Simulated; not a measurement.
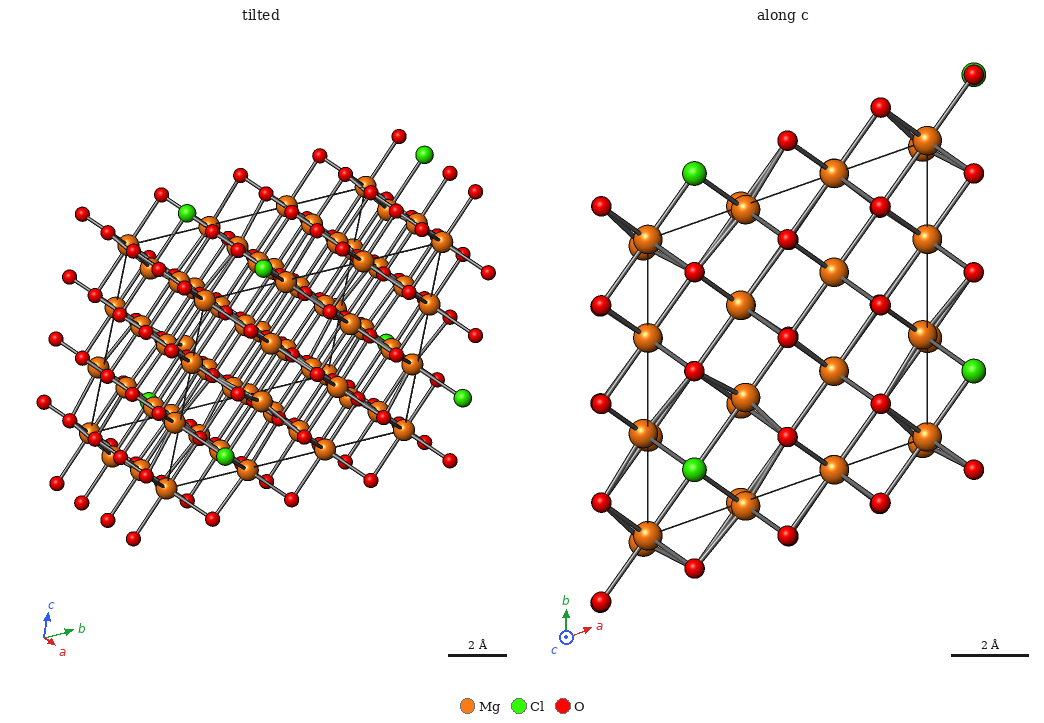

Ball-and-stick representation of a periodic structure, projected slightly off an axis and along the c axis. The parallelepiped is the simulation cell. Some atoms of the next cells are drawn as well.

Lattice parameters: a = 8.95 Å, b = 8.95 Å, c = 8.95 Å, α = 60.00°, β = 60.00°, γ = 60.00°.

The bonds drawn are Cl–Mg up to 3.16 Å, Mg–O up to 2.65 Å (cut-off distances).

The composition is Mg₂₇ClO₂₆.

> What kind of lattice is this?

Face-centred cubic.

> What is the coordination of Cl?

Each Cl has six Mg in an octahedral arrangement at about 2.3 Å.

> What is the coordination of O?

Each O has six Mg in a distorted octahedral arrangement at about 1.9 to 2.1 Å.

> In how many dimensions do the bonds extend?

The bonds build a three-dimensional framework.

Origin of the cell: a structure as deposited in the Crystallography Open Database, repeated into a supercell with a point defect put in. The atoms were relaxed in a fixed cell with the program, DFT, PBE, plane-wave PAW, scalar-relativistic.

At this level of theory the run's own cell isn't at rest (compressed, at 11 GPa), so its distances can differ from those at equilibrium, the more so the softer the solid.

Time and hardware: the run behind this (54 atoms in its input) needed 5.2 min on 4 threads of Arm Neoverse V2, with a peak memory of 3.8 GiB. The command was `dft run input.yaml --threads 4 --pin off --max-ram 10240MiB --backend cpu --events-out ev --progress --plain --runs-dir out`. The host was shared, and the program was a development build.
